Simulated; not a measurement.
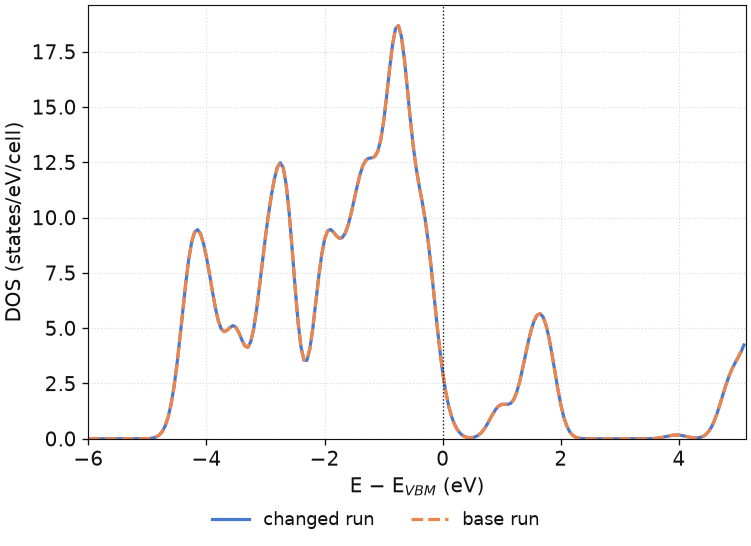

Densities of states of two runs on Cs₂PdI₂Br₄, space group I4/mmm (No. 139), 9 atoms in the cell, each from its own valence-band top, built from the levels of each run's k mesh with Gaussians 0.4 eV wide, which blur the band edges.

Base run: DFT with PBEsol, PAW plane waves, no spin polarisation, 3×3×3 k mesh, 420 eV cutoff, Fermi-Dirac smearing of 0.031 eV.

The second run changes magnetization from { spin_polarized: false } to { spin_polarized: true } (ferro starting moments).

### What does the change do to the electronic structure?

Almost nothing at this scale: the two curves lie nearly on top of each other. Both runs have a gap of 0.93 eV on their mesh.

On the base run: The atoms aren't at rest in this cell (largest force 0.5 eV/Å), so the relaxed material can differ. Spin-orbit coupling is left out, which matters for I.

Run times: of two timed runs behind this (inputs of 9 atoms), the shorter needed 12 s of wall time and the longer 2.3 min, on one thread of Arm Neoverse V1. The hosts were shared, and the program was a development build.
